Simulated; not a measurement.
# NbIr: a trial structure relaxed

Where does NbIr go from the start given, structure reported for this formula (P4/mmm, No. 123)?

Computed with an electronic-structure code (DFT PBE, scalar-relativistic, plane waves, PAW, unless a step's input says otherwise).

### 1 The system as given

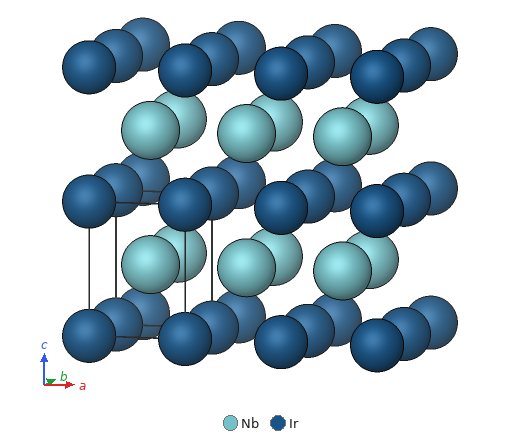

Start, viewed slightly off an axis; niobium teal, iridium blue. 3×2×2 cells are drawn. Atoms on the faces are drawn again on the opposite ones.

As a file:

```cif
data_structure
_symmetry_space_group_name_H-M 'P 1'
_symmetry_Int_Tables_number 1
_cell_length_a 2.8480
_cell_length_b 2.8480
_cell_length_c 3.8630
_cell_angle_alpha 90.000
_cell_angle_beta 90.000
_cell_angle_gamma 90.000
_cell_volume 31.33
loop_
_atom_site_label
_atom_site_type_symbol
_atom_site_fract_x
_atom_site_fract_y
_atom_site_fract_z
_atom_site_occupancy
Nb1 Nb 0.50000 0.50000 0.50000 1
Ir1 Ir 0.00000 0.00000 0.00000 1
```

### 2 Probe: one point at the start

input.yaml reads:

```yaml
crystal:
  lattice:
    - [2.848, 0.0, 0.0]
    - [0.0, 2.848, 0.0]
    - [0.0, 0.0, 3.863]
  atoms:
    - { symbol: Nb, position: [0.5, 0.5, 0.5] }
    - { symbol: Ir, position: [0.0, 0.0, 0.0] }
basis:
  ecutwfc: 420
kpoints:
  mp_grid: { grid: [6, 6, 6] }
hamiltonian:
  xc: pbe
scf:
  occupations: { method: gaussian, width: 0.1 }
  lower_state_search: "off"
output:
  forces: true
  stress: true
  eigenvalues: true
```

Command:

```sh
> dft run input.yaml --threads 1 --pin off --max-ram 2560MiB --backend cpu --events-out ev --progress --plain --runs-dir out
```

What it wrote, shortened:

```text
[...]
SCF converged after 6 iterations
Free energy (F): -16488.644410 eV
[...]
E sigma→0 (E₀):  -16488.640946 eV
Entropy (-TS):   -0.006929 eV (-3.464 meV/atom)
Fermi energy:    21.993568 eV
[...]
--- Forces (eV/Å), atoms counted from 1 ---
  atom   1  Nb     0.00000000     0.00000000     0.00000000
  atom   2  Ir    -0.00000000    -0.00000000     0.00000000
[...]
--- Stress (GPa, compression-positive) ---
        5.883557       0.000000       0.000000
        0.000000       5.883557       0.000000
        0.000000       0.000000       8.692572
  P = ⅓ Tr σ = 6.8199 GPa (68.199 kbar)
--- Band table (eV; the first three rows and the last of 40) ---
  k-point 0: bands = ["-70.0747", "-32.9911", "-26.9723", "-26.8504", "-26.8504", "-9.1370", "-8.5308", "-8.5308", "13.3614", "15.9738", "16.3682", "19.6229", "19.6229", "20.9167", "21.5923", "23.3761", "25.6910", "26.3353", "26.3480"]
[...]
```

Wall time 0.76 s (1 thread of Intel Xeon 6975P-C (Granite Rapids), shared host); peak memory 0.35 GiB.

From the probe: pressure 6.8 GPa, largest force 0.00 eV/Å, gap on this mesh none (metal). Stress or forces are large, so a loose relaxation on a coarse mesh comes first.

### 3 A loose first relaxation

Edit input.yaml of step 2 so:

```diff
@@ -11,3 +11,3 @@
 kpoints:
-  mp_grid: { grid: [6, 6, 6] }
+  mp_grid: { grid: [6, 6, 4] }
 hamiltonian:
@@ -21 +21,6 @@
   eigenvalues: true
+relax:
+  adjacent_minimum: "off"
+  f_tol: 0.04
+  max_steps: 70
+  cell: { stress_tol: 0.4 }
```

Command:

```sh
> dft run input.yaml --threads 1 --pin off --max-ram 2560MiB --backend cpu --events-out ev --progress --plain --runs-dir out
```

What it wrote:

```text
Warning: RAYON_NUM_THREADS=1 ignored (pool sized by the plan → 1); use --threads N
Engine: dft, x86_64-unknown-linux-gnu
Pseudopotentials: kind: paw
Pseudopotential: Nb, paw, valence charge 13, recommended cutoff 420 eV (normal), Nb.paw
Pseudopotential: Ir, paw, valence charge 17, recommended cutoff 420 eV (normal), Ir.paw
Functional definition: PBE
  parameter kappa = 0.804
  parameter beta = 0.06672455060314922
  exchange = pbe_x(kappa = kappa, mu = beta*pi^2/3)
  correlation = pbe_c(beta = beta)
Crystal: 2 atoms, lattice volume = 31.333 Å³
Basis set: ecut = 420 eV, 625 PW (Γ), exchange–correlation on 40×40×54 points (8 copies of the dense FFT grid, shifted against one another)
Bands: 19, of which v1, the nominal top of the filled ones, is band 15 counted from 1 (14 counted from 0)
Symmetry: 16 space group operations
Space group: P4/mmm (ITA 123), of the structure as read, at distance tolerance 3.2e-5 Å
k-points: 30 of 144
Non-local potential: Nb, projectors of the file, l = 0: 3, l = 1: 2, l = 2: 2, l = 3: 1
Non-local potential: Ir, projectors of the file, l = 0: 3, l = 1: 2, l = 2: 2, l = 3: 1
PAW form: soft (Blöchl's): semilocal exchange-correlation on the pseudo side does not see the compensation charge
PAW one-centre angular grid: Nb, 590 points (default); XC on 64 Gauss nodes
PAW one-centre angular grid: Ir, 590 points (default); XC on 64 Gauss nodes
Initial density: superposition of atomic densities (neutral atoms: chi_scale 0, normalization atom), corrected by the library's trained network
Initial wavefunctions: pseudopotential atomic-orbital guess
Functional: x = pbe(κ = 0.804, μ = 0.2195149727645171), c = pbe(β = 0.06672455060314922)
SCF iter   1: F=—  HF=-16488.629766 eV  |F-HF|=—  |Δ(HF+E_count)|=         —  Δρ=5.90e-3  dr2=9.25e-3  ethr=1.77e-3  ⟨swp⟩=4.3  Hψ=2262  notcnv=0
preconditioner: auto → none  [metal: Δε(μ)=0.072 eV  Ē_g=5.725 eV  σ=0.100 eV  W_gap=0.38  n_scr=6 (ndim 8)  ℏωp=24.8 eV  f_vac=0.000  D(μ)=1.68/eV (n_scr^D=14)  sad-step TF]
SCF iter   2: F=—  HF=-16488.629598 eV  |F-HF|=—  |Δ(HF+E_count)|=   1.67e-4  Δρ=3.31e-3  dr2=3.29e-3  ethr=3.08e-5  ⟨swp⟩=2.1  Hψ=906  notcnv=0
SCF iter   3: F=—  HF=-16488.628752 eV  |F-HF|=—  |Δ(HF+E_count)|=   8.46e-4  Δρ=4.22e-4  dr2=7.54e-5  ethr=1.10e-5  ⟨swp⟩=2.0  Hψ=825  notcnv=0
SCF iter   4: F=—  HF=-16488.628703 eV  |F-HF|=—  |Δ(HF+E_count)|=   4.88e-5  Δρ=1.06e-4  dr2=2.05e-6  ethr=2.51e-7  ⟨swp⟩=2.1  Hψ=795  notcnv=0
iter 5 did not close the SCF: its close was put off for the readings that it lacked (scf_convergence_deferred on its scf_iter line)
SCF iter   5: F=-16488.628704 eV  HF=-16488.628704 eV  |F-HF|=2.94e-8  |Δ(HF+E_count)|=   2.67e-7  Δρ=1.96e-5  dr2=8.95e-8  ethr=6.84e-9  ⟨swp⟩=2.0  Hψ=837  notcnv=0
SCF iter   6: F=-16488.628704 eV  HF=-16488.628704 eV  |F-HF|=1.71e-10  |Δ(HF+E_count)|=   1.08e-9  Δρ=3.68e-6  dr2=1.82e-9  ethr=2.98e-10  ⟨swp⟩=2.5  Hψ=2175  notcnv=0
SCF 1 converged in 6 iterations: F = -16488.628704 eV  dr2 = 1.82e-9
relax step   1: F+E_penalty+E_count = -16488.62870363 eV  Δ(F+E_penalty+E_count) = +0.000e0 eV  max|allowed force component| = 9.368e-30 eV/Å  Δτ_max = 0.0000 Å  P = +7.576 GPa  Ω = 31.333 Å³  (6 SCF iters, dr2 threshold 1.00e-7 eV, accepted)
Crystal: 2 atoms, lattice volume = 34.302 Å³
Basis set: ecut = 420 eV, 657 PW (Γ), exchange–correlation on 40×40×54 points (8 copies of the dense FFT grid, shifted against one another)
Initial density: handed on by an earlier stage of this run
Initial wavefunctions: those handed on with the density
iter 1 solved again at ethr=2.32e-4 eV; its pass at ethr=3.10e-3 eV (dr2=6.95e-2 eV) is discarded
SCF iter   1: F=—  HF=-16488.556649 eV  |F-HF|=—  |Δ(HF+E_count)|=         —  Δρ=1.07e-2  dr2=6.99e-2  ethr=2.32e-4  ⟨swp⟩=1.0  Hψ=3013  notcnv=0
preconditioner: auto → Kerker (q_TF=auto, 2.668 Å⁻¹)  [metal: Δε(μ)=0.086 eV  Ē_g=5.176 eV  σ=0.100 eV  W_gap=0.44  n_scr=14 (ndim 8)  ℏωp=23.7 eV  f_vac=0.000  D(μ)=1.65/eV (n_scr^D=14)]
SCF iter   2: F=—  HF=-16488.550818 eV  |F-HF|=—  |Δ(HF+E_count)|=   5.83e-3  Δρ=5.32e-3  dr2=1.75e-2  ethr=2.32e-4  ⟨swp⟩=1.0  Hψ=570  notcnv=0
SCF iter   3: F=—  HF=-16488.549042 eV  |F-HF|=—  |Δ(HF+E_count)|=   1.78e-3  Δρ=5.90e-4  dr2=1.20e-4  ethr=5.82e-5  ⟨swp⟩=1.5  Hψ=601  notcnv=0
SCF iter   4: F=—  HF=-16488.549022 eV  |F-HF|=—  |Δ(HF+E_count)|=   2.05e-5  Δρ=1.27e-4  dr2=9.29e-6  ethr=3.98e-7  ⟨swp⟩=2.1  Hψ=789  notcnv=0
SCF iter   5: F=—  HF=-16488.549019 eV  |F-HF|=—  |Δ(HF+E_count)|=   2.25e-6  Δρ=3.15e-5  dr2=4.87e-7  ethr=3.10e-8  ⟨swp⟩=2.1  Hψ=773  notcnv=0
SCF iter   6: F=-16488.549019 eV  HF=-16488.549019 eV  |F-HF|=2.29e-9  |Δ(HF+E_count)|=   1.04e-7  Δρ=7.78e-6  dr2=1.72e-8  ethr=6.67e-10  ⟨swp⟩=4.9  Hψ=2135  notcnv=0
the search or the solves at the SCF's close seem to have found levels that the self-consistency loop had missed (the run counts 1). By its estimate they hold under 1e-12 electrons; where the run keeps them, the occupations were computed again with them
SCF 2 converged in 6 iterations: F = -16488.549019 eV  dr2 = 1.72e-8
relax step   2: F+E_penalty+E_count = -16488.54901918 eV  Δ(F+E_penalty+E_count) = +7.968e-2 eV  max|allowed force component| = 2.411e-29 eV/Å  Δτ_max = 0.0000 Å  P = -14.223 GPa  Ω = 34.302 Å³  energy of the carried Pulay correction = -9.794e-4 eV  (6 SCF iters, dr2 threshold 2.00e-7 eV, rejected (line search))
Crystal: 2 atoms, lattice volume = 32.302 Å³
Basis set: ecut = 420 eV, 633 PW (Γ), exchange–correlation on 40×40×54 points (8 copies of the dense FFT grid, shifted against one another)
iter 1 solved again at ethr=8.46e-5 eV; its pass at ethr=3.10e-3 eV (dr2=2.54e-2 eV) is discarded
SCF iter   1: F=—  HF=-16488.651541 eV  |F-HF|=—  |Δ(HF+E_count)|=         —  Δρ=6.78e-3  dr2=2.55e-2  ethr=8.46e-5  ⟨swp⟩=1.0  Hψ=2997  notcnv=0
preconditioner: auto → none  [metal: Δε(μ)=0.039 eV  Ē_g=5.492 eV  σ=0.100 eV  W_gap=0.22  n_scr=6 (ndim 8)  ℏωp=24.4 eV  f_vac=0.000  D(μ)=1.54/eV (n_scr^D=14)]
SCF iter   2: F=—  HF=-16488.648900 eV  |F-HF|=—  |Δ(HF+E_count)|=   2.64e-3  Δρ=2.38e-3  dr2=2.66e-3  ethr=8.46e-5  ⟨swp⟩=1.1  Hψ=574  notcnv=0
SCF iter   3: F=—  HF=-16488.648664 eV  |F-HF|=—  |Δ(HF+E_count)|=   2.36e-4  Δρ=3.52e-4  dr2=2.23e-5  ethr=8.86e-6  ⟨swp⟩=1.6  Hψ=599  notcnv=0
SCF iter   4: F=—  HF=-16488.648638 eV  |F-HF|=—  |Δ(HF+E_count)|=   2.59e-5  Δρ=6.69e-5  dr2=5.29e-7  ethr=7.42e-8  ⟨swp⟩=2.2  Hψ=782  notcnv=0
SCF iter   5: F=—  HF=-16488.648635 eV  |F-HF|=—  |Δ(HF+E_count)|=   2.49e-6  Δρ=1.09e-5  dr2=1.53e-8  ethr=1.76e-9  ⟨swp⟩=3.0  Hψ=1087  notcnv=0
SCF iter   6: F=-16488.648635 eV  HF=-16488.648635 eV  |F-HF|=1.82e-11  |Δ(HF+E_count)|=   2.66e-9  Δρ=9.12e-7  dr2=1.16e-10  ethr=4.27e-12  ⟨swp⟩=4.0  Hψ=2040  notcnv=0
the search or the solves at the SCF's close seem to have found levels that the self-consistency loop had missed (the run counts 1). By its estimate they hold under 1e-12 electrons; where the run keeps them, the occupations were computed again with them
SCF 3 converged in 6 iterations: F = -16488.648635 eV  dr2 = 1.16e-10
relax step   3: F+E_penalty+E_count = -16488.64863525 eV  Δ(F+E_penalty+E_count) = -1.993e-2 eV  max|allowed force component| = 6.311e-30 eV/Å  Δτ_max = 0.0000 Å  P = -0.791 GPa  Ω = 32.302 Å³  energy of the carried Pulay correction = -3.305e-4 eV  (6 SCF iters, accepted)
Crystal: 2 atoms, lattice volume = 32.204 Å³
iter 1 solved again at ethr=1.88e-7 eV; its pass at ethr=3.10e-3 eV (dr2=5.65e-5 eV) is discarded
SCF iter   1: F=—  HF=-16488.648972 eV  |F-HF|=—  |Δ(HF+E_count)|=         —  Δρ=3.52e-4  dr2=6.16e-5  ethr=1.88e-7  ⟨swp⟩=2.3  Hψ=2887  notcnv=0
preconditioner: auto → none  [metal: Δε(μ)=0.039 eV  Ē_g=5.539 eV  σ=0.100 eV  W_gap=0.22  n_scr=6 (ndim 8)  ℏωp=24.5 eV  f_vac=0.000  D(μ)=1.60/eV (n_scr^D=14)]
SCF iter   2: F=—  HF=-16488.648933 eV  |F-HF|=—  |Δ(HF+E_count)|=   3.87e-5  Δρ=1.20e-4  dr2=5.47e-6  ethr=1.88e-7  ⟨swp⟩=1.2  Hψ=577  notcnv=0
iter 3 did not close the SCF: its close was put off for the readings that it lacked (scf_convergence_deferred on its scf_iter line)
SCF iter   3: F=-16488.648932 eV  HF=-16488.648933 eV  |F-HF|=1.08e-7  |Δ(HF+E_count)|=   5.59e-7  Δρ=2.52e-5  dr2=1.77e-7  ethr=1.82e-8  ⟨swp⟩=1.3  Hψ=581  notcnv=0
iter 4 did not close the SCF: its close was put off for the readings that it lacked (scf_convergence_deferred on its scf_iter line)
SCF iter   4: F=-16488.648933 eV  HF=-16488.648933 eV  |F-HF|=1.56e-9  |Δ(HF+E_count)|=   8.48e-9  Δρ=5.13e-6  dr2=4.65e-9  ethr=5.90e-10  ⟨swp⟩=2.1  Hψ=760  notcnv=0
iter 5 did not close the SCF: its close was put off for the readings that it lacked (scf_convergence_deferred on its scf_iter line)
SCF iter   5: F=-16488.648933 eV  HF=-16488.648933 eV  |F-HF|=4.11e-10  |Δ(HF+E_count)|=  5.78e-10  Δρ=1.24e-6  dr2=5.50e-10  ethr=1.55e-11  ⟨swp⟩=2.0  Hψ=975  notcnv=0
SCF iter   6: F=-16488.648933 eV  HF=-16488.648933 eV  |F-HF|=0.00e0  |Δ(HF+E_count)|=  3.27e-11  Δρ=1.54e-7  dr2=7.78e-12  ethr=1.83e-12  ⟨swp⟩=1.0  Hψ=1368  notcnv=0
SCF 4 converged in 6 iterations: F = -16488.648933 eV  dr2 = 7.78e-12
relax step   4: F+E_penalty+E_count = -16488.64893251 eV  Δ(F+E_penalty+E_count) = -2.973e-4 eV  max|allowed force component| = 1.949e-28 eV/Å  Δτ_max = 0.0000 Å  P = -0.001 GPa  Ω = 32.204 Å³  energy of the carried Pulay correction = -2.973e-4 eV  (6 SCF iters, dr2 threshold 2.00e-7 eV, accepted)
Initial wavefunctions: pseudopotential atomic-orbital guess (no wavefunctions were taken with the density)
iter 1 solved again at ethr=1.76e-8 eV; its pass at ethr=3.10e-3 eV (dr2=5.27e-6 eV) is discarded
SCF iter   1: F=—  HF=-16488.649226 eV  |F-HF|=—  |Δ(HF+E_count)|=         —  Δρ=1.91e-4  dr2=4.39e-7  ethr=1.76e-8  ⟨swp⟩=3.2  Hψ=3923  notcnv=0
preconditioner: auto → none  [metal: Δε(μ)=0.038 eV  Ē_g=5.540 eV  σ=0.100 eV  W_gap=0.21  n_scr=6 (ndim 8)  ℏωp=24.5 eV  f_vac=0.000  D(μ)=1.60/eV (n_scr^D=14)]
SCF iter   2: F=—  HF=-16488.649204 eV  |F-HF|=—  |Δ(HF+E_count)|=   2.16e-5  Δρ=9.50e-5  dr2=9.69e-8  ethr=1.46e-9  ⟨swp⟩=1.0  Hψ=584  notcnv=0
SCF iter   3: F=—  HF=-16488.649210 eV  |F-HF|=—  |Δ(HF+E_count)|=   5.17e-6  Δρ=5.97e-6  dr2=2.58e-9  ethr=3.23e-10  ⟨swp⟩=2.6  Hψ=790  notcnv=0
iter 4 did not close the SCF: its close was put off for the readings that it lacked (scf_convergence_deferred on its scf_iter line)
SCF iter   4: F=-16488.649210 eV  HF=-16488.649210 eV  |F-HF|=8.15e-10  |Δ(HF+E_count)|=   1.63e-8  Δρ=1.40e-6  dr2=9.87e-11  ethr=8.59e-12  ⟨swp⟩=2.8  Hψ=1002  notcnv=0
iter 5 did not close the SCF: its close was put off for the readings that it lacked (scf_convergence_deferred on its scf_iter line)
SCF iter   5: F=-16488.649210 eV  HF=-16488.649210 eV  |F-HF|=3.64e-12  |Δ(HF+E_count)|=  8.40e-10  Δρ=8.61e-8  dr2=2.91e-12  ethr=1.00e-12  ⟨swp⟩=1.0  Hψ=570  notcnv=0
SCF iter   6: F=-16488.649210 eV  HF=-16488.649210 eV  |F-HF|=7.28e-12  |Δ(HF+E_count)|=  3.64e-12  Δρ=1.76e-8  dr2=6.86e-14  ethr=1.00e-12  ⟨swp⟩=1.1  Hψ=1262  notcnv=0
SCF 5 converged in 6 iterations: F = -16488.649210 eV  dr2 = 6.86e-14
relax step   5: F+E_penalty+E_count = -16488.64920954 eV  Δ(F+E_penalty+E_count) = -2.770e-4 eV  max|allowed force component| = 1.885e-28 eV/Å  Δτ_max = 0.0000 Å  P = -0.010 GPa  Ω = 32.204 Å³  stress off target by 4.05e-2 GPa  SCF on the basis re-selected at this cell (its energy is not comparable with the rows above)  (6 SCF iters)
basis re-selected at this cell: Δ(F+E_penalty+E_count) = -2.770e-4 eV, ΔP = -0.009 GPa vs the last step (what re-selecting the basis moved, of the pressure what is left beyond the Pulay correction that the steps carried, after the strain that the cell walked since its last selection, with what the two solves' SCF thresholds leave and, on support functions, any second-order correction that the steps lacked; it is no measure of the basis error at this ecutwfc). This SCF's stress stands 4.05e-2 GPa from its target on what of the cell is left free (relax.cell.stress_tol is 4.00e-1 GPa) and its largest allowed force component is 1.88e-28 eV/Å (relax.f_tol is 4.00e-2 eV/Å): within both
SCF converged after 6 iterations
Free energy (F): -16488.649210 eV
Harris-Foulkes:  -16488.649210 eV  (|F-HF|=7.28e-12)
Internal energy: -16488.641199 eV  (E = F + TS)
E sigma→0 (E₀):  -16488.645204 eV
Entropy (-TS):   -0.008011 eV (-4.005 meV/atom)
Fermi energy:    21.255699 eV
--- Per-component energies (eV) ---
  E_band       = -179.329552
  E_kinetic    = 1016.871776
  E_local      = -1899.914180  (includes V_loc(G=0)·N_el)
  E_nonlocal   = 191.254741
  E_hartree    = 682.596812
  E_xc         = -444.017167
  E_vxc        = -513.695595  (∫ρ·V_xc dr)
  E_paw        = -12296.365182  (= ΣΔE_a)
  E_vpaw       = -339.039992  (= ΣTr[D̂ρ^β])
  E_aug_tail   = 0.000073  (compensation charges beyond the density's cutoff)
  E_ewald      = -3739.068070
  E_smearing   = -0.008011  (= −TS)
  E_closure    = 0.000000  (closes the sum)
  Σ components = -16488.649210   (vs F -16488.649210, Δ=0.00e0)
--- Forces (eV/Å), atoms counted from 1 ---
  atom   1  Nb    -0.00000000    -0.00000000     0.00000000
  atom   2  Ir     0.00000000     0.00000000     0.00000000
  max |Σ_I F_I| component: 2.45e-28 eV/Å
--- Stress (GPa, compression-positive) ---
        0.004855      -0.000000       0.000000
       -0.000000       0.004855      -0.000000
        0.000000      -0.000000      -0.040525
  P = ⅓ Tr σ = -0.0103 GPa (-0.103 kbar)
--- Band table (eV; the first three rows and the last of 30) ---
  k-point 0: bands = ["-70.8024", "-33.7405", "-27.7052", "-27.5579", "-27.5579", "-9.8543", "-9.3094", "-9.3094", "12.8179", "15.4567", "15.8689", "18.9927", "18.9927", "20.2119", "20.8960", "22.5639", "24.7920", "25.4755", "25.4755"]
  k-point 1: bands = ["-70.8023", "-33.7436", "-27.6989", "-27.5575", "-27.5575", "-9.8995", "-9.3127", "-9.3127", "13.6372", "15.9499", "16.1889", "19.3537", "19.3537", "19.5481", "20.9979", "21.2651", "23.1184", "24.1413", "24.1413"]
  k-point 2: bands = ["-70.8023", "-33.7467", "-27.6925", "-27.5570", "-27.5570", "-9.9443", "-9.3160", "-9.3160", "14.8418", "16.6584", "16.6794", "18.7685", "19.1945", "19.8765", "19.8765", "21.1089", "22.0229", "22.9218", "22.9218"]
  k-point 29: bands = ["-70.7823", "-33.5367", "-27.7678", "-27.7678", "-27.6607", "-10.1014", "-10.1014", "-9.7154", "16.6240", "17.6720", "17.8021", "17.8021", "19.1003", "19.1003", "19.8813", "22.5332", "23.5527", "26.9538", "27.7016"]
--- Relaxed structure (4 steps of the walk, 3 accepted, 1 SCFs on fresh bases) ---
  F+E_penalty+E_count = -16488.64920954 eV   max|allowed force component| = 1.885e-28 eV/Å   (the final SCF, on the basis selected at the relaxed cell)
  cell:  # Å, volume = 32.2038 Å³
    - [2.8694409957859985, 2.1748146887868059e-35, 0.0]
    - [2.1748146887868059e-35, 2.8694409957859985, 0.0]
    - [0.0, 0.0, 3.9112270339053405]
  atoms:
    - { symbol: Nb, position: [0.5, 0.5, 0.5000000000000001] }
    - { symbol: Ir, position: [1.0566241355705956e-36, -1.3207801694632445e-37, 0.0] }
```

It took 3.4 s on 1 thread of Intel Xeon 6975P-C (Granite Rapids), shared host; peak memory 0.36 GiB.

Step by step:

| step | energy from step 1 (eV/cell) | largest force component (eV/Å) | pressure (GPa) | volume (Å³) |
| --- | --- | --- | --- | --- |
| 1 | 0.0000 | 0.0000 | 7.58 | 31.33 |
| 2 | 0.0797 | 0.0000 | -14.22 | 34.30 |
| 3 | -0.0199 | 0.0000 | -0.79 | 32.30 |
| 4 | -0.0202 | 0.0000 | 0.00 | 32.20 |
| 5 | -0.0205 | 0.0000 | -0.01 | 32.20 |

Step 1 is the start. Step 5 repeats the geometry before it on a plane-wave basis chosen anew for that cell, so its energy need not be comparable with the rows above. Step 2 was tried and not accepted.

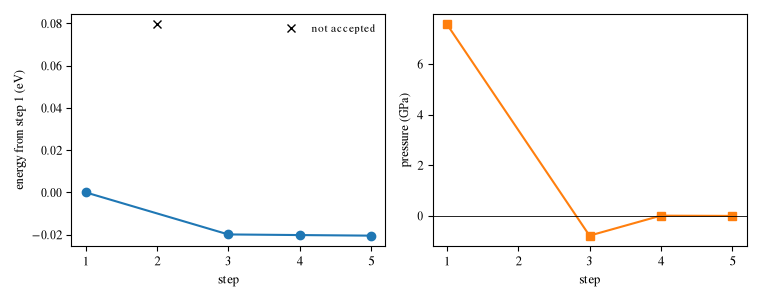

Energy and pressure along the relaxation.

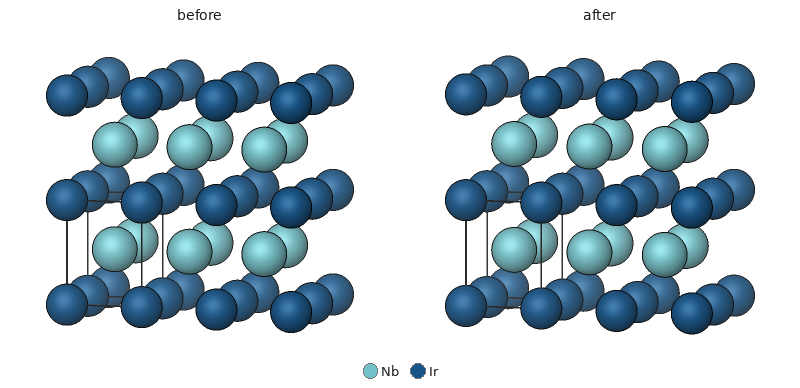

The structure before (left) and after (right) the relaxation, drawn at the same scale. The change is too small to see at this scale.

|  | before | after | change |
| --- | --- | --- | --- |
| a (Å) | 2.848 | 2.869 | +0.8 % |
| b (Å) | 2.848 | 2.869 | +0.8 % |
| c (Å) | 3.863 | 3.911 | +1.2 % |
| volume (Å³/atom) | 15.67 | 16.10 | +2.8 % |
| shortest distance (Å) | 2.790 | 2.818 | +1.0 % |
| space group (0.01 Å) | P4/mmm | P4/mmm | same |

The run keeps the 16 symmetry operations of the start, so it could not have lowered the symmetry.

(Continued in part 2 of 2.)
